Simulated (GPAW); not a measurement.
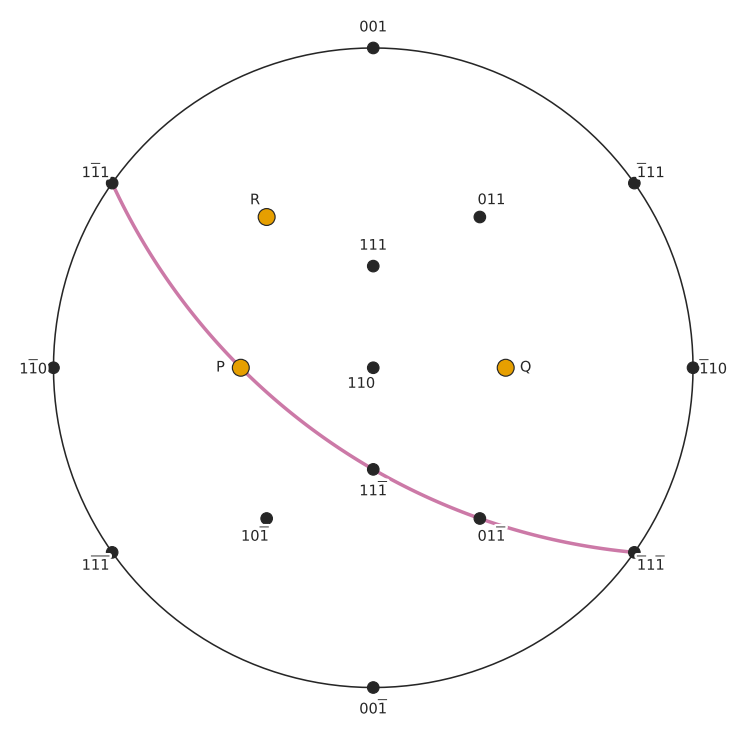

For AlAs, an entry of the Crystallography Open Database, as set up for an electronic-structure calculation: stereographic projection of plane normals (upper hemisphere) centred on (1 1 0). All values are computed from the atomic coordinates in the standard setting (tolerance 0.002 Å).

a = 5.661 Å, b = 5.661 Å, c = 5.661 Å, α = 90.00°, β = 90.00°, γ = 90.00°.

Index the poles marked P, Q, R.

P is (1 0 0), 45.0° from the centre; Q is (0 1 0), 45.0° from the centre; R is (1 0 1), 60.0° from the centre.

Which zone does the coloured great circle trace?

The zone [0 1 1]: its poles satisfy k + l = 0.

What is the angle between the normals of (−1 1 −1) and (1 1 0), and what are their d_hkl = 1/|g|?

90.0°; d = 3.268 Å and 4.003 Å.

A run of the PBE single point behind this (2 atoms in its input) took 5.8 s of wall time on one thread of Intel Xeon 6975P-C (Granite Rapids). The host was shared, so the time is rough.
